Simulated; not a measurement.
## YNi: an electron-density study

Space group Pnma; spin-polarised.

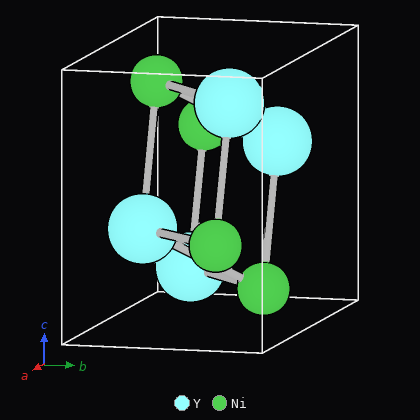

The conventional cell.

```
Y Ni
1.0
     7.15600    0.00000    0.00000
     0.00000    4.12400    0.00000
     0.00000    0.00000    5.51500
Y Ni
4 4
Cartesian
  1.2866 1.0310 0.7307
  2.2914 3.0930 3.4882
  4.8646 1.0310 2.0268
  5.8694 3.0930 4.7843
  0.2555 1.0310 3.4375
  3.3225 3.0930 0.6800
  3.8335 1.0310 4.8350
  6.9005 3.0930 2.0775
```

All numbers below come from DFT PBE, scalar-relativistic, plane waves, PAW.

Core electrons are frozen (PAW), so the maps are meaningful between the atoms, not at the nuclei.

## 1. Bonding charge

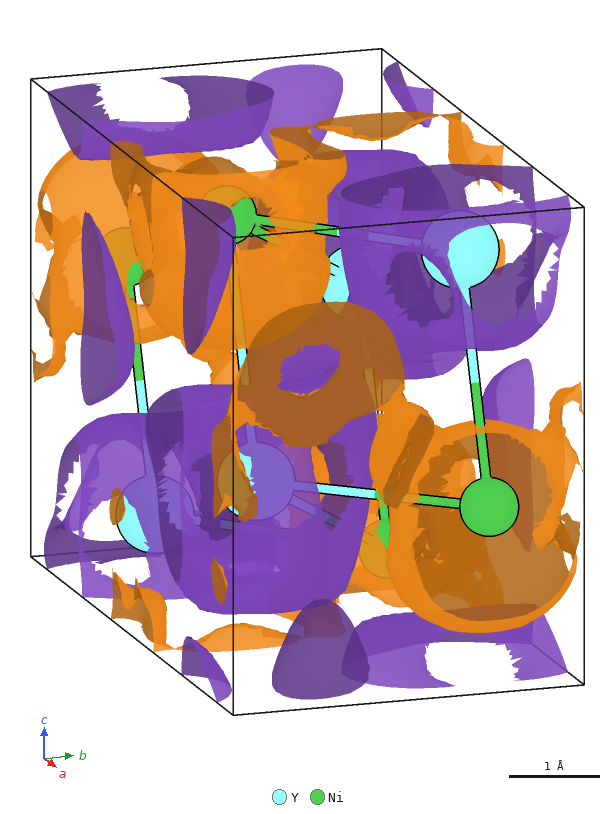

Deformation density (self-consistent density less superposed neutral spherical atoms): orange surfaces at +0.02 and purple ones at −0.02 e/Å³, in the conventional cell seen slightly off an axis (the regions close to the nuclei are left out). Cores are masked to 1.0 Å (Y) and 0.8 Å (Ni).

> Read the map: where is density gained and where lost?

Ni–Ni (2.52 Å): Δρ is +0.03 e/Å³ at the midpoint.
- Ni–Y (2.90 Å): Δρ is about zero at the midpoint.
- Y–Y (3.59 Å): Δρ is −0.017 e/Å³ at the midpoint.
- Over the whole cell, outside the masked cores, the largest gain lies at the edge of the masked core of Ni, and the largest loss lies at the edge of the masked core of Y.
- The rearranged charge, half the integral of |Δρ|, is about 0.16 e an atom.
- Bader charges: Y +1.38 and Ni −1.38 e. Among metals such charges hang on how the charge between the atoms is shared out.

## 2. One group of states

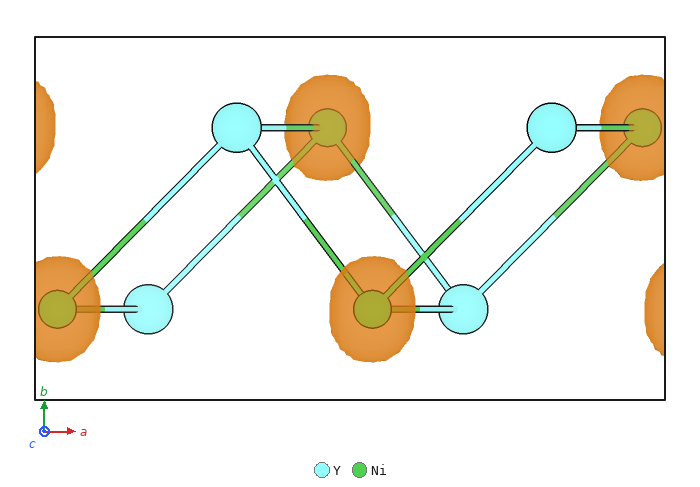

Density of the Kohn–Sham states from −1.2 to 0.0 eV about the Fermi level (the filled states just under the Fermi level), scaled to one electron a cell: orange surface at 0.06 1/Å³, in the conventional cell seen along the c axis.

> Which atoms and orbitals make up these states?

Löwdin projections on the PAW files' atomic orbitals give Ni 3d (70 %) and Y 4d (20 %).
- In space (atomic cells sized by Bader volumes) the density divides as Ni about 85 % and Y about 15 %.
- Little of the density lies between the atoms' surroundings.

## 3. Change of volume

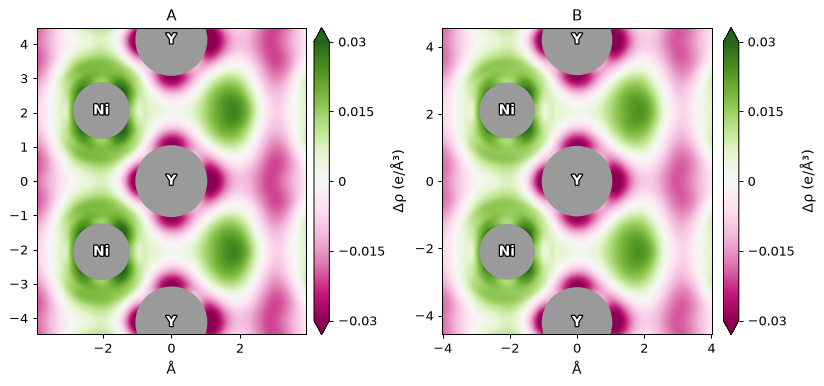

YNi: deformation density on the (001) plane of the conventional cell at two volumes, with the same fractional coordinates and one colour scale. Grey discs cover the cores. Panel B has 106 % of the volume of panel A.

> What changes between the database cell and the scaled one?

From A to B, Ni–Y goes from 2.90 to 2.95 Å, and Δρ at its midpoint stays at about zero.
- The pressure is −0.2 GPa in A and −4.5 GPa in B.
- The rearranged charge is 0.16 e an atom in A and 0.16 e in B.

## 4. Moving an atom

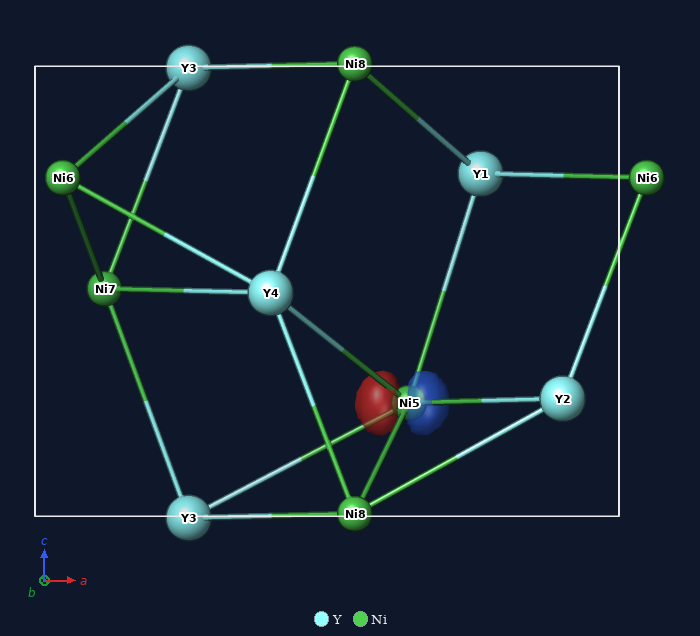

YNi: one atom of the 8-atom cell (and its periodic copies) was moved a little. Density after less density before, blue at +5 and red at −5 e/Å³, seen along the b axis; cell a = 7.16 Å, b = 4.12 Å, c = 5.51 Å, α = 90.00°, β = 90.00°, γ = 90.00°. The lobes lie largely inside the PAW sphere, where the density is a smoothed one.

> Find the displaced atom and its direction.

Ni5 moved towards the blue lobe, to the right in the picture. In the run the shift was 0.15 Å along [1 0 0] in the axes of the cell drawn.

> What restoring force does the calculation give for this move?

The force on it changes by 0.55 eV/Å along the move, against it: a stiffness of about 3.7 eV/Å² for this sublattice shift.

## 5. Putting it together

The two pressures give a mean stiffness −ΔP/Δln V of about 74 GPa over this range, with the atoms held at their fractional positions.

Run times: 4.1 min (base cell), 8.6 min (state densities), 3.7 min (scaled cell) and 7.8 min (moved atom), on 2 threads of Arm Neoverse N1, with other jobs on the host.
